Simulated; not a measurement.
System: HgSe, space group F-43m (No. 216).

Starting cell:
```xyz
2
Lattice="0.0000 3.0869 3.0869 3.0869 0.0000 3.0869 3.0869 3.0869 0.0000" Properties=species:S:1:pos:R:3 pbc="T T T"
Hg    0.0000    0.0000    0.0000
Se    4.6304    4.6304    4.6304
```

How it was computed, with an electronic-structure code: plane-wave density functional theory, PAW datasets, Gaussian smearing 0.05 eV: equation of state, the given zero-pressure cell scaled in volume with shape and atoms relaxed (as far as symmetry leaves them free). Level: PBE with D4, no spin polarisation. The state reached is without moments.

- exact exchange fraction: 0
- fraction rule: fixed
- exchange screening: 0 1/Å
- wave cutoff: 420 eV
- k mesh: 6×6×6

V(given) is 29.42 Å³/atom.

Describe the result: the energy above the given cell and pressure against V/V(given). The V/V(given) takes the values 0.96, 0.98, 1.00, 1.02, 1.04.

The energy above the given cell is 7.88 meV/atom at V/V(given) 0.96 and 6.49 meV/atom at 1.04; the lowest computed point is at V/V(given) 1.00 (0.00 meV/atom), and no other minimum shows among the points. The pressure falls from 2.22 GPa at V/V(given) 0.96 to −1.71 GPa at 1.04, and changes sign near 1.00. The bulk modulus is 48.6 GPa. The bulk modulus pressure slope is 5.34.

```csv
V/V(given),energy above the given cell (meV/atom),pressure (GPa)
0.96,7.88,2.22
0.98,1.90,1.05
1.00,0.00,0.02
1.02,1.66,-0.90
1.04,6.49,-1.71
```

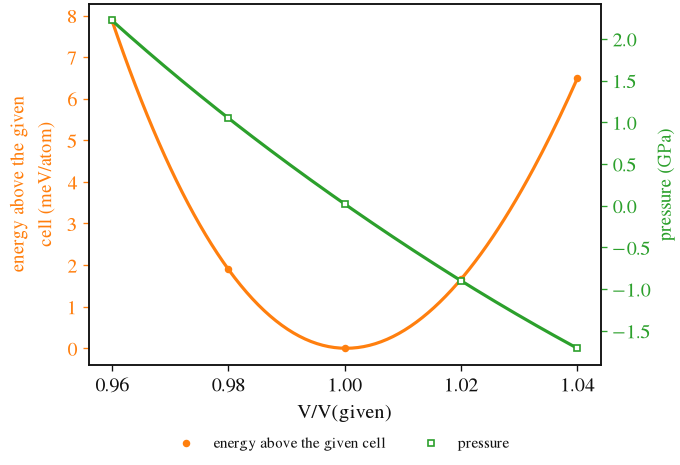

Keep in mind: no spin-orbit coupling, which matters for these elements.

Timing: 5 of the runs behind this (inputs of 2 atoms) took 0.66 to 0.72 s of wall time each (median 0.66 s), on 4 threads of Arm Neoverse V1. Launch command: `dft run input.yaml --threads 4 --pin off --max-ram 8192MiB --backend cpu --events-out ev --progress --plain --runs-dir out`. The hosts were shared, and the program was a development build.
